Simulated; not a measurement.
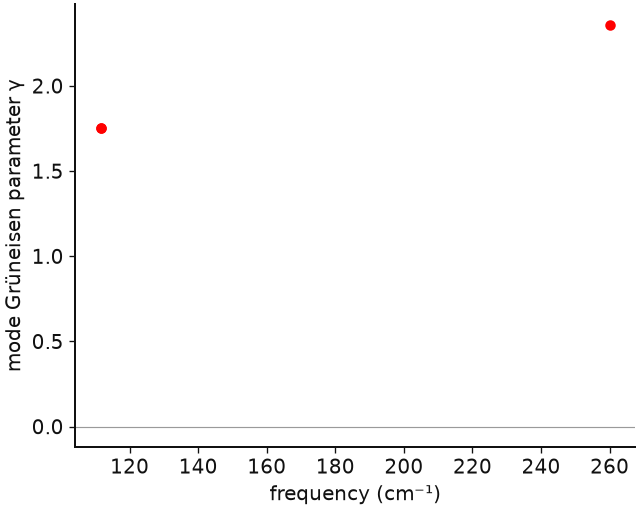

The plot gives the computed mode Grüneisen parameters against frequency for Cu, space group P6_3/mmc (No. 194).

The given structure:
```yaml
crystal:
  lattice:
    - [2.51734, 0.00000, 0.00000]
    - [-1.25867, 2.18008, 0.00000]
    - [0.00000, 0.00000, 4.12916]
  atoms:
    - { symbol: Cu, position: [0.33333, 0.66667, 0.25000] }
    - { symbol: Cu, position: [0.66667, 0.33333, 0.75000] }
```

Computed with an electronic-structure code: mode Grüneisen parameters, minus d ln(frequency) over d ln(volume), from cells at 0.98 and 1.02 times the rest volume with shape and atoms relaxed, modes matched by rank; plane waves with PAW datasets, Γ-centred k mesh. Level: PBEsol, no spin polarisation.

wave cutoff 420 eV; k mesh 18×18×10; occupations Fermi–Dirac; smearing width 0.15 eV; phonon method linear response; q mesh 1×1×1.

Q: What range do the mode Grüneisen parameters cover, and does any mode soften under pressure?

A: They run from 1.75 to 2.36; none is negative, so every mode shown stiffens under compression.

Note: metal sensitive to the k mesh.

Wall times: PBEsol fixed-volume relaxation (2 runs, 2 atoms), 22 to 27 s each; PBEsol cell relaxation (2 atoms), 39 s; PBEsol phonon run (3 runs), 86 to 90 s each. They ran on one thread of Arm Neoverse V1. Each time covers all that its run computed. The hosts were shared with other jobs. The program was a development build.
